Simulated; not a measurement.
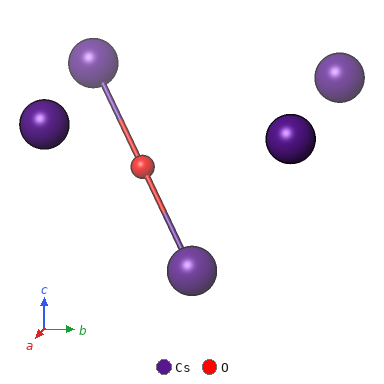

System: O lifted off a slab of content Cs₂. The picture shows the slab (repeated in the plane, vacuum cut away).

Starting cell:
```
CELL_PARAMETERS angstrom
5.52790 0.00000 0.00000
0.23130 5.52310 0.00000
0.00000 0.00000 22.82620
ATOMIC_POSITIONS crystal
Cs 0.50000 0.50000 0.37238
Cs 0.00000 0.00000 0.54000
O 0.25000 0.25000 0.45631
```

Calculation: energy and normal force of an adatom against its height over the highest atom of the given rigid slab, above the lowest point of a coarse grid of places, energies count from that point, plane waves with PAW datasets, Γ-centred k mesh. Level: PBE, no spin polarisation.

| setting | value |
| --- | --- |
| wave cutoff | 420 eV |
| k mesh | 5×5×1 |
| occupations | Gaussian |
| smearing width | 0.1 eV |
| boundary | dipole corrected |
| adsorbate | O |

Predict the energy and force along normal against height. The height takes the values −2.46, −2.21, −1.91, −1.61, −1.21, −0.71, 0.09, 1.09 Å.

The energy is 0.254 eV at height −2.46 Å and 2.117 eV at 1.09 Å; the lowest computed point is at height −1.91 Å (0.000 eV). The force along normal goes from 0.945 eV/Å at height −2.46 Å to −0.486 eV/Å at 1.09 Å, not monotonically, with a low of −1.419 eV/Å at −0.71 Å, and changes sign near −1.9 Å.

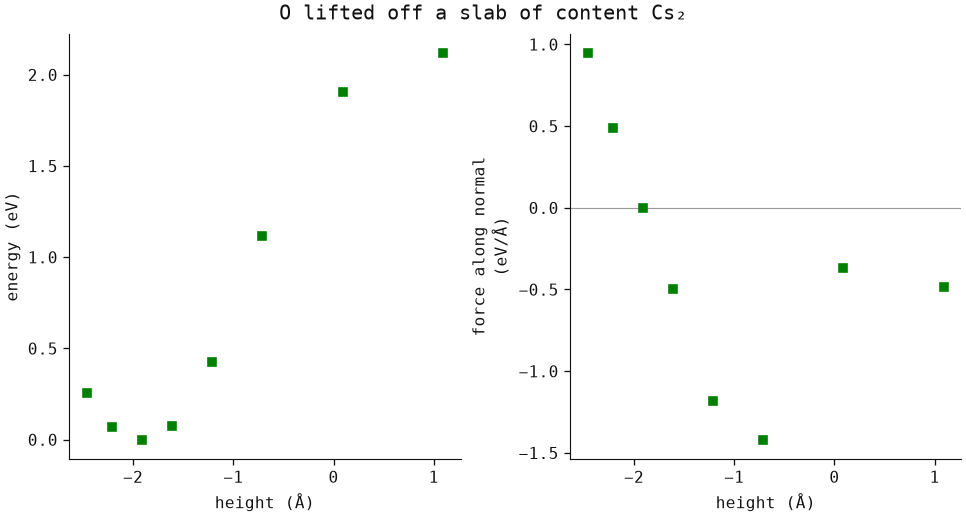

Caveats: a crossing between the sampled k points may be missed; odd k mesh can miss points on the zone edge; the vacuum may be too thin; without spin the lifted atom lies too high; xc potential rough in thin density.

Wall-clock times with 3 atoms in the input: PBE single point (7 runs), 6.3 to 9.3 s each; PBE relaxation, 3.1 min. They ran on one thread (processor not recorded). Launch command: `dft run input.yaml --threads 1 --pin off --max-ram 3072MiB --backend cpu --events-out ev --progress --plain --runs-dir out`. This isn't a like-for-like benchmark. The program was a development build.
